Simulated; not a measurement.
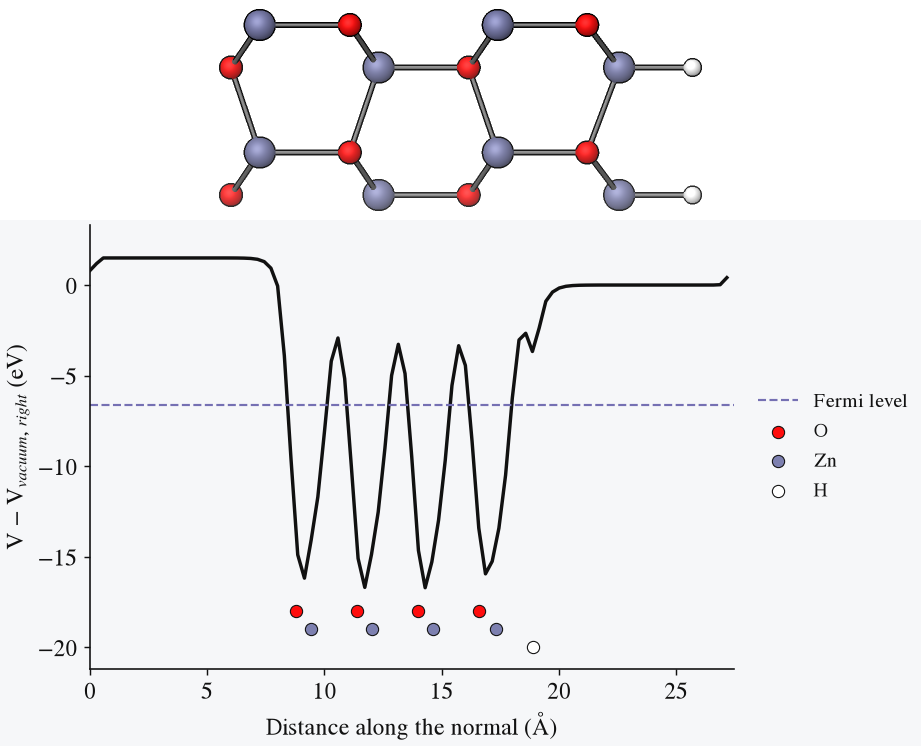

Plane-averaged electrostatic potential energy of an electron across the slab; circles at the bottom mark the heights of the atoms (positions after relaxation). The structure is drawn too. System: a (001) slab cut from ZnO (P6_3mc), of composition Zn$_{4}$HO$_{4}$ (not the bulk's), ended by Zn above and O below, 9 atoms in the cell. Computed with an electronic-structure code: DFT PBEsol, scalar-relativistic, plane waves, PAW, spin-polarised, 9×9×1 k mesh, Gaussian smearing of 0.05 eV.

The work function is 6.62 eV at the right face and 8.11 eV at the left. The vacuum level is 1.49 eV higher at the left than at the right, so the slab carries a dipole along its normal; the ramp in the vacuum, at or near the edge of the plot, is the dipole correction that keeps each side flat. The outermost atoms are 10.1 Å apart, which leaves 17.3 Å of vacuum in a cell 27.5 Å high.

The PBEsol relaxation behind this (9 atoms in its input) took 53 s (wall time) on 2 threads of AMD EPYC 9R45 (Zen 5), with a peak memory of 0.7 GiB. The host was shared, and the program was a development build.
